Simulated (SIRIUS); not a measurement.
# Energy of BaS along an even scaling of the cell

System: BaS (2 atoms in the cell).
Method: Kohn-Sham DFT of a periodic cell, PBE, dojo-sr-pbe-0.4.1-standard, no spin polarisation (SIRIUS 7.10.0).

The 7 runs differ only in the geometry, by an even scaling of the cell at fixed fractional positions. The structure derives from an entry of the Crystallography Open Database.

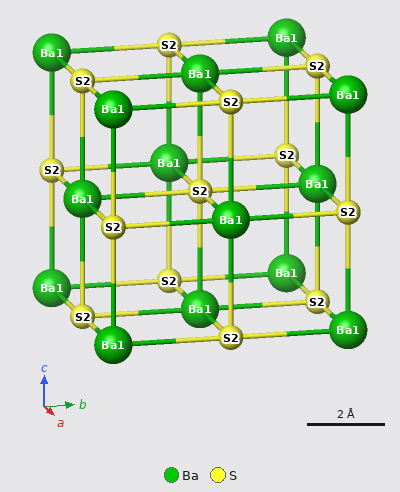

Figure 1. The structure of run 4 (ball-and-stick view of the cell 4 times as large as that of the calculation, set on its symmetry axes, seen slightly off an axis; atoms are numbered from 1 in the order of the input).

## Input of run 4
```
{
  "control": {
    "processing_unit": "cpu",
    "verbosity": 2,
    "num_bands_to_print": 15,
    "print_forces": true,
    "print_stress": true
  },
  "parameters": {
    "electronic_structure_method": "pseudopotential",
    "xc_functionals": ["XC_GGA_X_PBE", "XC_GGA_C_PBE"],
    "gk_cutoff": 7.3,
    "pw_cutoff": 14.6,
    "ngridk": [7, 7, 7],
    "shiftk": [0, 0, 0],
    "smearing": "fermi_dirac",
    "smearing_width": 0.0018374661,
    "num_bands": 15,
    "num_mag_dims": 0,
    "num_dft_iter": 100,
    "energy_tol": 1e-08,
    "density_tol": 1e-06
  },
  "iterative_solver": {
    "type": "davidson",
    "min_tolerance": 1e-10
  },
  "mixer": {
    "type": "anderson",
    "beta": 0.7,
    "max_history": 8
  },
  "settings": {
    "tol_ne": 1e-10
  },
  "unit_cell": {
    "lattice_vectors": [
      [0.0, 6.035312810524, 6.035312810524],
      [6.035312810524, 0.0, 6.035312810524],
      [6.035312810524, 6.035312810524, 0.0]
    ],
    "atom_coordinate_units": "lattice",
    "atom_types": ["Ba", "S"],
    "atom_files": {
      "S": "S.json",
      "Ba": "Ba.json"
    },
    "atoms": {
      "Ba": [
        [0.0, 0.0, 0.0]
      ],
      "S": [
        [0.5, 0.5, 0.5]
      ]
    }
  }
}
```

Command:
```bash
upf_to_json S.upf
upf_to_json Ba.upf
OMP_NUM_THREADS=1 sirius.scf --input=sirius.json --output=out.json --task=0
```

Run 5 differs from it as follows:
```diff
-      [0.0, 6.035312810524, 6.035312810524],
-      [6.035312810524, 0.0, 6.035312810524],
-      [6.035312810524, 6.035312810524, 0.0]
+      [0.0, 6.075282934452, 6.075282934452],
+      [6.075282934452, 0.0, 6.075282934452],
+      [6.075282934452, 6.075282934452, 0.0]
```

## Results, with one run withheld

```tsv
run	volume per atom (Å³)	free energy per atom, from the lowest run given (meV)	pressure (GPa)	gap on the mesh (eV)
1	30.622	34.60	4.39	2.10
2	31.273	19.23	3.18	2.14
3	31.925	8.53	2.09	2.17
4	32.576	2.04	1.11	2.21
5	33.228	?	?	?
6	33.879	0.00	−0.56	2.26
7	34.531	3.73	−1.27	2.29
```

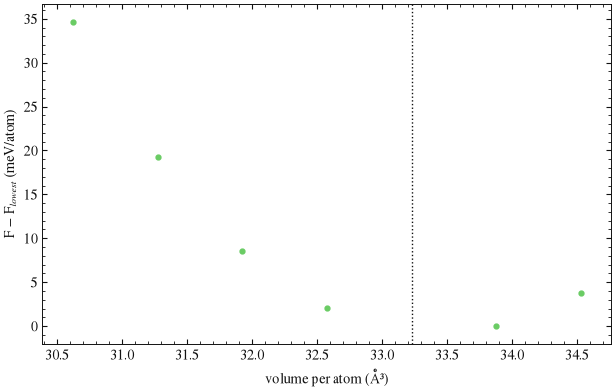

Figure 2. Free energy per atom of the runs given; the dotted line marks run 5.

Estimate the energy of run 5 from the others.

A cubic polynomial in V^(−2/3) (the Birch–Murnaghan form), fitted to the 6 runs given, misses them by under 0.01 meV per atom. With x = V^(−2/3) − 0.09836 Å⁻², it reads F = 3.2623 + 4151.2 x + 1.062e+06 x² + 2.5394e+06 x³ (meV per atom). At run 5 it gives −0.68 meV per atom, and the run itself gives −0.68. The slope of the fit gives a pressure −dF/dV of 0.24 GPa there, and the run prints 0.23 GPa. The fit has its minimum at 33.415 Å³ per atom, where V d²F/dV² gives 41.5 GPa: the bulk modulus at this level, since symmetry fixes the shape and the positions. The gap on the mesh goes, without turning, from 2.10 eV in run 1 to 2.29 eV in run 7; run 5 has 2.24 eV. These are gaps of this functional on this mesh, which can miss the band edges; they aren't the measured gap.

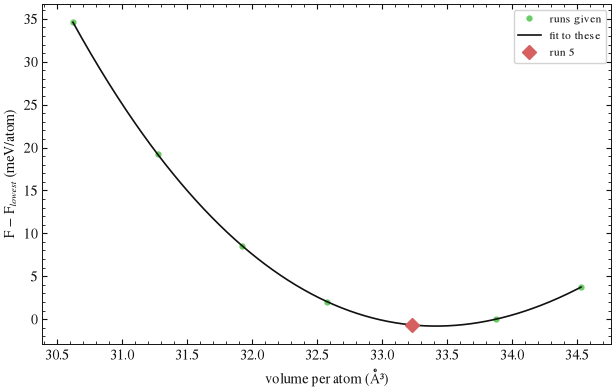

Figure 3. The fit and the withheld run.

## Some lines of the output (run 5)
```
[...]
[find] Free energy (E-TS)             :     -39.28159555 (Ha),     -78.56319110 (Ry)
[find] band gap (eV)                  :       2.23503868
[find] Efermi                         :       0.25131602
[find] band gap (eV)                  :       2.23507511
[find] Efermi                         :       0.25131589
[find] band gap (eV)                  :       2.23506315
[find] Efermi                         :       0.25131595
[find] band gap (eV)                  :       2.23505821
[find] Efermi                         :       0.25131596
[find] band gap (eV)                  :       2.23505566
[find] band gap (eV)                  :       2.23505282
[find] Efermi                         :       0.25131598
[find] band gap (eV)                  :       2.23505273
[find] band gap (eV)                  :       2.23505252
```

Run times: 7 timed runs behind this (PBE single point; inputs of 2 atoms) took 32 to 35 s of wall time each (median 34 s), on one thread of Arm Neoverse V1. The hosts were shared with other jobs.
